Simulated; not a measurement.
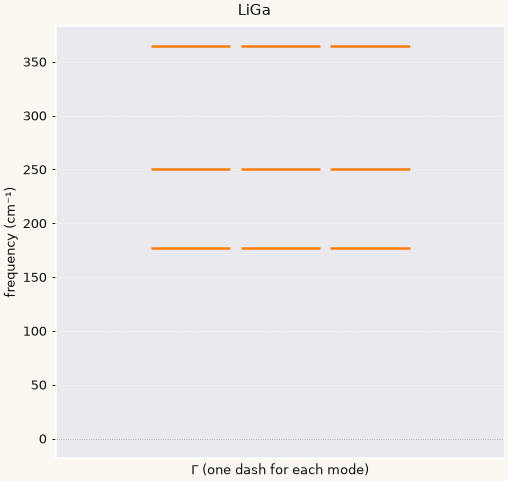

Computed with an electronic-structure code: harmonic phonon frequencies at the zone centre with atoms at rest in the given cell, without the long-range term of polar modes, the three translations left out, imaginary frequencies are negative; plane waves with PAW datasets, Γ-centred k mesh. Level: LDA, no spin polarisation.

| setting | value |
| --- | --- |
| wave cutoff | 420 eV |
| k mesh | 12×12×12 |
| occupations | Fermi–Dirac |
| smearing width | 0.15 eV |
| volume relative to the relaxed cell | 1.02 |
| phonon method | linear response |

The given structure:
```
Li Ga
1.0
     0.00000    3.04756    3.04756
     3.04756    0.00000    3.04756
     3.04756    3.04756    0.00000
Li Ga
2 2
Cartesian
  0.0000 0.0000 0.0000
  1.5238 1.5238 1.5238
  3.0476 3.0476 3.0476
  4.5713 4.5713 4.5713
```

Caption: Zone-centre optical phonon frequencies (the three acoustic modes are left out) for LiGa, space group Fd-3m (No. 227).

No frequency is imaginary, so the structure is stable to these displacements (zone-boundary modes weren't tested here). The highest mode lies at 365.0 cm⁻¹. The optical modes lie at 176.9 (×3), 250.7 (×3), 365.0 (×3) cm⁻¹.

Note: metal sensitive to the k mesh.

Input file:
```
crystal:
  lattice:
    - [0.0, 3.047564068, 3.047564068]
    - [3.047564068, 0.0, 3.047564068]
    - [3.047564068, 3.047564068, 0.0]
  atoms:
    - { symbol: Li, position: [0.0, 0.0, 0.0] }
    - { symbol: Li, position: [0.25, 0.25, 0.25] }
    - { symbol: Ga, position: [0.5, 0.5, 0.5] }
    - { symbol: Ga, position: [0.75, 0.75, 0.75] }
basis:
  ecutwfc: 420
kpoints:
  mp_grid: { grid: [12, 12, 12] }
hamiltonian:
  xc: lda
scf:
  occupations: { method: fermi_dirac, width: 0.15 }
output:
  eigenvalues: true
phonons:
  method: dfpt
  eigenvectors: true
```

Launched with:
```bash
dft run input.yaml --threads 1 --pin off --max-ram 3072MiB --backend cpu --events-out ev --progress --plain --runs-dir out
```

Timing: the LDA phonon run behind this needed 57 s of wall time on one thread of Arm Neoverse V2, with a peak memory of 0.9 GiB. The host was shared with other jobs. The program was a development build.
